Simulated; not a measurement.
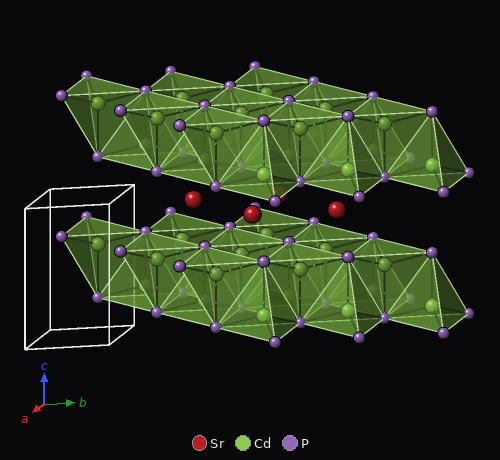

Polyhedra are drawn about Cd (bonds: Cd–P below 3.1 Å); other atoms are plain spheres.

SrCd2P2 (space group P-3m1, No. 164). Coordinates: the input geometry of an electronic-structure calculation (not necessarily at equilibrium).

Q: What figure surrounds each Cd atom, and what does it share with the other drawn polyhedra?

A: Cd: CdP4 tetrahedron, sharing corners with six neighbours and edges with three neighbours.

Q: What is the connectivity of the polyhedra: isolated, groups, chains, layers or framework?

A: They form layers of corner- and edge-sharing tetrahedra parallel to (001). Their corner atoms also have Sr as close neighbours (those links are not drawn).

Q: How far apart are the centres of linked polyhedra?

A: Centre to centre across a shared corner: 4.36 Å; across a shared edge: 3.20 Å.

Timing: the LDA single point behind this (5 atoms in its input) needed 5 s of wall time on one thread (processor not recorded). The program was a development build.
